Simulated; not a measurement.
Single-point calculation, with input and output: GaAs (part 1 of 2)

- system: GaAs (slab, 16 atoms in the cell)
- method: DFT PBE+D3(BJ), scalar-relativistic, plane waves, PAW, no spin polarisation

The structure derives from an entry of the Crystallography Open Database. It belongs to a series of runs on one base structure; here: the slab at its places in the relaxed adsorbed structure. Figures and captions count atoms from 1; the log counts them from 0 in places.

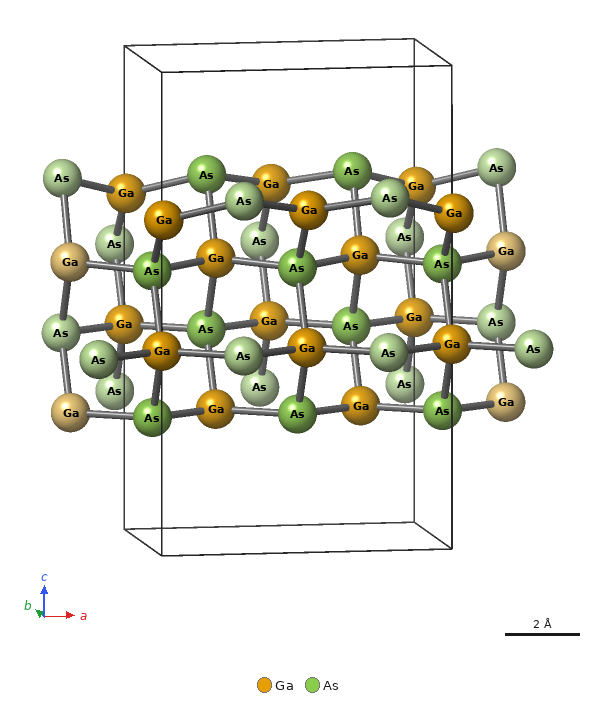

**Figure 1.** The input geometry (ball-and-stick view of the cell of the calculation, with the vacuum cut short, seen slightly off an axis; neighbours outside the cell are drawn fainter). Near neighbours in the crystal (not all of them lie inside the picture): Ga has 3 As at 2.41 to 2.46 Å; As has 3 Ga at 2.43 to 2.48 Å; Ga has 4 As at 2.46 to 2.54 Å; As has 4 Ga at 2.41 to 2.54 Å.

Key numbers:

- outcome: converged
- electrons treated: 224
- free energy: −69117.5595 eV
- vacuum level above the Fermi level, top face: 4.47 eV
- vacuum level above the Fermi level, bottom face: 4.44 eV
- Fermi energy: −0.338 eV
- gap on the k-point mesh: 0.66 eV
- work function (upper face): 4.47 eV
- largest force (length of the vector): 1.521 eV/Å
- hardware: 4 threads of Arm Neoverse V2, 24 GiB of memory available, shared host
- wall time: 25 s (CPU time 76 s)
- peak memory: 2.5 GiB

The input:
```yaml
crystal:
  lattice:
    - [8.0267120225, 0.0, 0.0]
    - [0.0, 5.6757425017, 0.0]
    - [0.0, 0.0, 24.8012340168]
  atoms:
    - { symbol: Ga, position: [0.25, 0.5, 0.3225645947] }
    - { symbol: Ga, position: [0.75, 0.5, 0.3225645947] }
    - { symbol: As, position: [0.5, 0.25, 0.3225645947] }
    - { symbol: As, position: [0.0, 0.25, 0.3225645947] }
    - { symbol: Ga, position: [0.5, 0.0, 0.4034750045] }
    - { symbol: Ga, position: [0.0, 0.0, 0.4034750045] }
    - { symbol: As, position: [0.75, 0.75, 0.4034750045] }
    - { symbol: As, position: [0.25, 0.75, 0.4034750045] }
    - { symbol: Ga, position: [0.7490808686, 0.5045298491, 0.4889867637] }
    - { symbol: Ga, position: [0.2517148225, 0.5056103572, 0.4894291643] }
    - { symbol: As, position: [0.0004156347, 0.2574641859, 0.4847481514] }
    - { symbol: As, position: [0.500272544, 0.2537158036, 0.4844634467] }
    - { symbol: Ga, position: [-0.0007151026, -0.0574254073, 0.5501019278] }
    - { symbol: Ga, position: [0.5011736783, -0.0385110617, 0.5565204444] }
    - { symbol: As, position: [0.2489836995, 0.7279914266, 0.5754414315] }
    - { symbol: As, position: [0.7510357353, 0.7235656906, 0.5751837171] }
basis:
  ecutwfc: 420
kpoints:
  mp_grid: { grid: [2, 3, 1] }
hamiltonian:
  xc: pbe
  dispersion: d3bj
scf:
  occupations: { method: gaussian, width: 0.05 }
output:
  forces: true
  eigenvalues: true
  write_density: true
  volumetric_format: npy
efield:
  axis: 3
  dipole_correction: true
  ramp_width: 0.04
```

Launch command:
```bash
dft run input.yaml --threads 4 --pin off --max-ram 10240MiB --backend cpu --events-out ev --progress --plain --runs-dir out
```

Log:
```
Engine: dft, aarch64-unknown-linux-gnu
Pseudopotentials: kind: paw
Pseudopotential: Ga, paw, valence charge 13, recommended cutoff 420 eV (normal), Ga.paw
Pseudopotential: As, paw, valence charge 15, recommended cutoff 420 eV (normal), As.paw
Functional definition: PBE
  parameter kappa = 0.804
  parameter beta = 0.06672455060314922
  exchange = pbe_x(kappa = kappa, mu = beta*pi^2/3)
  correlation = pbe_c(beta = beta)
Crystal: 16 atoms, lattice volume = 1129.883 Å³
Basis set: ecut = 420 eV, 22231 PW (Γ), exchange–correlation on 108×80×360 points (8 copies of the dense FFT grid, shifted against one another)
Bands: 135, of which v1, the nominal top of the filled ones, is band 112 counted from 1 (111 counted from 0)
Symmetry: 1 space group operations
Space group: P1 (ITA 1), of the structure as read, at distance tolerance 1.0e-4 Å
k-points: 4 of 6 (time reversal used)
Non-local potential: Ga, projectors of the file, l = 0: 2, l = 1: 2, l = 2: 3, l = 3: 1
Non-local potential: As, projectors of the file, l = 0: 2, l = 1: 2, l = 2: 3, l = 3: 1
PAW form: soft (Blöchl's): semilocal exchange-correlation on the pseudo side does not see the compensation charge
PAW one-centre angular grid: Ga, 590 points (default); XC on 64 Gauss nodes
PAW one-centre angular grid: As, 590 points (default); XC on 64 Gauss nodes
Initial density: superposition of atomic densities (neutral atoms: chi_scale 0, normalization atom), corrected by the library's trained network
Initial wavefunctions: pseudopotential atomic-orbital guess
Functional: x = pbe(κ = 0.804, μ = 0.2195149727645171), c = pbe(β = 0.06672455060314922)
SCF iter   1: F=—  HF=-69117.581331 eV  |F-HF|=—  |Δ(HF+E_count)|=         —  Δρ=1.63e-3  dr2=1.13e-1  ethr=1.77e-3  p=0.033 e·Å  D=5.30e-3 V/Å  ΔV_dip=-0.13 eV  dr2_dipole=2.06e-2  V_vac-E_F(+/−)=4.43/4.57 eV  ⟨swp⟩=6.5  Hψ=2062  notcnv=0  defer=20
efield: sawtooth ramp at fractional position 0.9290 (placed from the atoms, in the widest stretch of the axis that holds none; the zero of the levels goes with the place), width 0.0400; the density the first Hamiltonian is built on has a dipole p = 0.033 e·Å; the dipole correction subtracts the counter field D = 5.30e-3 V/Å, which shifts the + side's vacuum level by -0.13 eV against the − side's; the planar-averaged density in the ramp window peaks in size at 4.9e-6 e/Å³
preconditioner: auto → Resta (q_TF=auto, 2.083 Å⁻¹)  ε∞=1.9  [insulator: Δε(μ)=0.679 eV  Ē_g=13.908 eV  σ=0.050 eV  W_gap=1.00  n_scr=174 (ndim 8)  ℏωp=13.3 eV  f_vac=0.632  D(μ)=0.00/eV (n_scr^D=0)  ε∞_Penn≈1.9  vacuum switching on, ρ_ref=1.4e-2 e/Å³]
SCF iter   2: F=—  HF=-69117.594790 eV  |F-HF|=—  |Δ(HF+E_count)|=   1.35e-2  Δρ=1.38e-3  dr2=3.74e-1  ethr=5.06e-5  p=-0.108 e·Å  D=-1.73e-2 V/Å  ΔV_dip=0.43 eV  dr2_dipole=1.60e-1  V_vac-E_F(+/−)=4.76/4.33 eV  ⟨swp⟩=2.2  Hψ=919  notcnv=0  defer=69
SCF iter   3: F=—  HF=-69117.568444 eV  |F-HF|=—  |Δ(HF+E_count)|=   2.63e-2  Δρ=8.16e-4  dr2=1.09e-1  ethr=5.06e-5  p=0.046 e·Å  D=7.30e-3 V/Å  ΔV_dip=-0.18 eV  dr2_dipole=4.47e-2  V_vac-E_F(+/−)=4.37/4.55 eV  ⟨swp⟩=2.8  Hψ=583  notcnv=0  defer=69
SCF iter   4: F=—  HF=-69117.559253 eV  |F-HF|=—  |Δ(HF+E_count)|=   9.19e-3  Δρ=3.57e-4  dr2=8.48e-3  ethr=4.88e-5  p=0.006 e·Å  D=1.01e-3 V/Å  ΔV_dip=-0.02 eV  dr2_dipole=2.89e-3  V_vac-E_F(+/−)=4.44/4.47 eV  ⟨swp⟩=1.0  Hψ=624  notcnv=0  defer=69
SCF iter   5: F=—  HF=-69117.559313 eV  |F-HF|=—  |Δ(HF+E_count)|=   6.00e-5  Δρ=1.35e-4  dr2=5.65e-4  ethr=3.79e-6  p=-0.006 e·Å  D=-9.48e-4 V/Å  ΔV_dip=0.02 eV  dr2_dipole=6.04e-5  V_vac-E_F(+/−)=4.47/4.45 eV  ⟨swp⟩=2.0  Hψ=532  notcnv=0  defer=69
SCF iter   6: F=—  HF=-69117.559411 eV  |F-HF|=—  |Δ(HF+E_count)|=   9.73e-5  Δρ=5.56e-5  dr2=5.74e-5  ethr=2.52e-7  p=-0.008 e·Å  D=-1.27e-3 V/Å  ΔV_dip=0.03 eV  dr2_dipole=5.27e-8  V_vac-E_F(+/−)=4.47/4.44 eV  ⟨swp⟩=2.0  Hψ=563  notcnv=0  defer=69
SCF iter   7: F=—  HF=-69117.559466 eV  |F-HF|=—  |Δ(HF+E_count)|=   5.57e-5  Δρ=1.86e-5  dr2=3.85e-6  ethr=2.56e-8  p=-0.008 e·Å  D=-1.29e-3 V/Å  ΔV_dip=0.03 eV  dr2_dipole=1.23e-7  V_vac-E_F(+/−)=4.47/4.44 eV  ⟨swp⟩=2.0  Hψ=747  notcnv=0  defer=69
SCF iter   8: F=—  HF=-69117.559470 eV  |F-HF|=—  |Δ(HF+E_count)|=   3.77e-6  Δρ=7.24e-6  dr2=5.96e-7  ethr=1.72e-9  p=-0.008 e·Å  D=-1.31e-3 V/Å  ΔV_dip=0.03 eV  dr2_dipole=1.51e-9  V_vac-E_F(+/−)=4.47/4.44 eV  ⟨swp⟩=2.0  Hψ=787  notcnv=0  defer=69
SCF iter   9: F=-69117.559471 eV  HF=-69117.559471 eV  |F-HF|=1.21e-7  |Δ(HF+E_count)|=   5.27e-7  Δρ=2.82e-6  dr2=7.83e-8  ethr=4.46e-11  p=-0.008 e·Å  D=-1.31e-3 V/Å  ΔV_dip=0.03 eV  dr2_dipole=6.76e-10  V_vac-E_F(+/−)=4.47/4.44 eV  ⟨swp⟩=12.2  Hψ=3011  notcnv=0
SCF 1 converged in 9 iterations: F = -69117.559471 eV  dr2 = 7.83e-8
  greatest PAW one-centre occupation: 0.999 electrons in one spin orbital (limit 2), on the As atom at site 14 (counted from 0), in its partial waves of l = 2
```

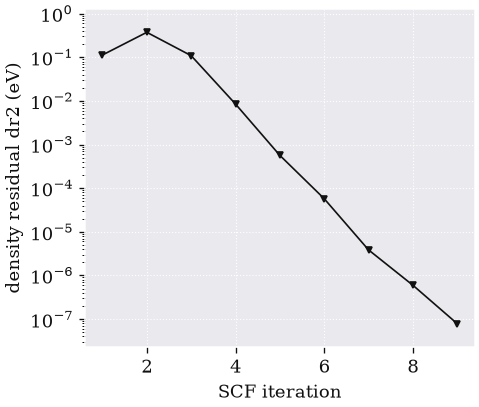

**Figure 2.** Convergence of the self-consistent field: density residual dr2 against the SCF iteration. The residual comes down, with one marked jump up, by a factor of about 3, at step 2.

```
SCF converged after 9 iterations
Free energy (F): -69117.559471 eV
Harris-Foulkes:  -69117.559471 eV  (|F-HF|=1.21e-7)
Internal energy: -69117.559471 eV  (E = F + TS)
E sigma→0 (E₀):  -69117.559471 eV
Fermi energy:    -0.337659 eV
Dipole field:    D = -0.001294 V/Å  (p = -0.008079 e·Å, saw-weighted, corrected)
Work function:   Φ+ = 4.4677 eV   Φ− = 4.4357 eV
Levels:          The Fermi level and band energies are counted from a zero that moves with the ramp; work functions are not
--- Per-component energies (eV) ---
  E_band       = -4424.742223
  E_kinetic    = 1741.366406
  E_local      = -223789.901416  (includes V_loc(G=0)·N_el)
  E_nonlocal   = -1972.488811
  E_hartree    = 111053.779194
  E_xc         = -1180.887754
  E_vxc        = -1089.389976  (∫ρ·V_xc dr)
  E_paw        = -30585.235536  (= ΣΔE_a)
  E_vpaw       = -1421.852749  (= ΣTr[D̂ρ^β])
  E_aug_tail   = -0.000916  (compensation charges beyond the density's cutoff)
  E_efield     = 0.000005  (sawtooth field / dipole correction)
  E_vefield    = -0.032571  (∫n·V_field dr)
  E_ewald      = 75619.423046
  E_disp       = -3.613689  (pairwise vdW)
  E_smearing   = -0.000000  (= −TS)
  E_closure    = -0.000000  (closes the sum)
  Σ components = -69117.559471   (vs F -69117.559471, Δ=0.00e0)
--- Forces (eV/Å), atoms counted from 1 ---
  atom   1  Ga    -0.01717284    -0.89992663     1.22652933
  atom   2  Ga     0.01812640    -0.90230198     1.22449223
  atom   3  As     0.00080580     0.15607249    -1.31481514
  atom   4  As    -0.00049159     0.15278704    -1.36468216
  atom   5  Ga    -0.00539742     0.23325168     0.20166752
  atom   6  Ga     0.00583336     0.33824052     0.24638399
  atom   7  As     0.00172171     0.43596596    -0.16724769
  atom   8  As     0.00096779     0.42153348    -0.15088228
  atom   9  Ga    -0.04387189     0.06366920    -0.05793791
  atom  10  Ga     0.03485450     0.07281892    -0.03723245
  atom  11  As    -0.00097022     0.09965233     0.01474670
  atom  12  As     0.00028894     0.12958929     0.22228954
  atom  13  Ga     0.00879373    -0.06148677    -0.00501021
  atom  14  Ga    -0.03159566    -0.38101451    -0.41844867
  atom  15  As     0.12268504     0.03943427     0.17725404
  atom  16  As    -0.09457811     0.10155840     0.20298259
  max |Σ_I F_I| component: 1.56e-4 eV/Å
--- Band table (eV) ---
  k-point 0: bands = ["-35.7758", "-35.7755", "-35.7724", "-35.7713", "-35.7689", "-35.7681", "-35.7652", "-35.7628", "-35.7585", "-35.7575", "-35.7567", "-35.7553", "-35.7550", "-35.7517", "-35.7507", "-35.7470", "-35.7452", "-35.7442", "-35.7391", "-35.7333", "-35.4308", "-35.4229", "-35.4194", "-35.4109", "-35.3965", "-35.3869", "-35.3834", "-35.3766", "-35.3741", "-35.3634", "-35.2707", "-35.2663", "-35.2484", "-35.2442", "-35.1938", "-35.1679", "-35.1658", "-35.1500", "-35.1401", "-35.1230", "-15.5556", "-15.5484", "-15.5178", "-15.5160", "-15.5120", "-15.4988", "-15.4921", "-15.4874", "-15.4800", "-15.4791", "-15.4492", "-15.4448", "-15.4371", "-15.4314", "-15.4219", "-15.4039", "-15.3997", "-15.3819", "-15.3817", "-15.3724", "-15.3617", "-15.3580", "-15.3493", "-15.3470", "-15.3448", "-15.3426", "-15.3296", "-15.3289", "-15.3159", "-15.3143", "-15.3137", "-15.2995", "-15.2892", "-15.2878", "-15.2773", "-15.2540", "-15.2360", "-15.2235", "-15.2230", "-15.2056", "-12.7971", "-11.8408", "-11.3397", "-11.2476", "-10.8991", "-10.6054", "-10.5780", "-10.3945", "-7.0426", "-6.8501", "-6.7848", "-6.3467", "-6.2461", "-6.1872", "-4.7441", "-3.8587", "-3.7877", "-3.4421", "-3.3845", "-3.1799", "-2.8896", "-2.8480", "-2.8138", "-2.5817", "-2.5639", "-2.0565", "-1.7593", "-1.7122", "-1.1199", "-1.0967", "-0.9925", "-0.6658", "-0.0078", "0.0560", "0.5064", "1.1360", "1.1971", "1.4244", "1.8173", "1.8504", "2.0942", "2.1805", "2.2522", "2.4863", "2.8533", "2.9286", "3.4198", "3.6275", "3.6820", "3.8214", "4.1970", "4.2880", "4.3265", "4.5445", "4.7206"]
```
